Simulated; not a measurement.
System: CsFeS₂, space group Immm (No. 71), 8 atoms in the cell, a database entry, rescaled.

```cif
data_structure
_symmetry_space_group_name_H-M 'P 1'
_symmetry_Int_Tables_number 1
_cell_length_a 7.3644
_cell_length_b 7.3644
_cell_length_c 7.3644
_cell_angle_alpha 122.863
_cell_angle_beta 73.839
_cell_angle_gamma 137.367
_cell_volume 222.03
loop_
_atom_site_label
_atom_site_type_symbol
_atom_site_fract_x
_atom_site_fract_y
_atom_site_fract_z
_atom_site_occupancy
S1 S 0.00000 0.24400 0.24400 1
S2 S 0.00000 0.75600 0.75600 1
Cs1 Cs 0.32900 0.00000 0.32900 1
Cs2 Cs 0.67100 0.00000 0.67100 1
Fe1 Fe 0.24200 0.24200 0.00000 1
Fe2 Fe 0.75800 0.75800 0.00000 1
S3 S 0.65100 0.50000 0.15100 1
S4 S 0.34900 0.50000 0.84900 1
```

Method: DFT with r2SCAN, PAW plane waves, spin-polarised, 4×4×4 k mesh, 500 eV cutoff, Gaussian smearing of 0.037 eV.

What Bader charges does it give?

The Bader charges are Fe +0.96 e, Cs +0.83 e and S from −0.97 to −0.82 e. Summed over the cell, Fe gives up most (1.9 e) and S takes most (3.6 e). Cs has the largest basins, 36.7 Å³ on average, and Fe the smallest, 11.5 Å³.

This magnetic state lies 141 meV an atom above the lowest one found.

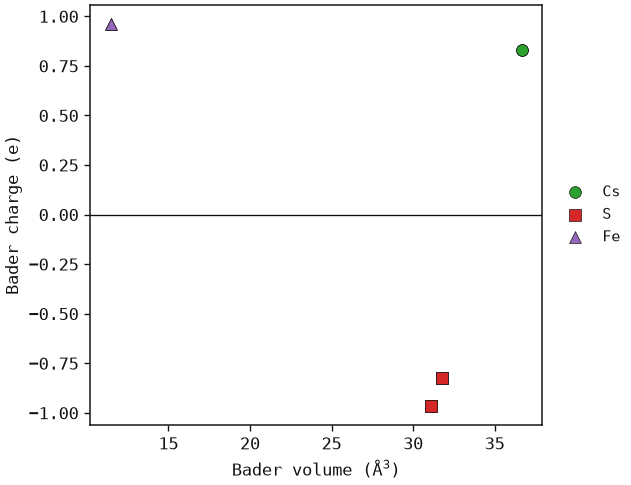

Bader charges of the atoms (positive: electrons lost), against the volumes of their basins.

Timing: the run behind this (8 atoms in its input) took 3 min of wall time on one thread (processor not recorded). The program was a development build.
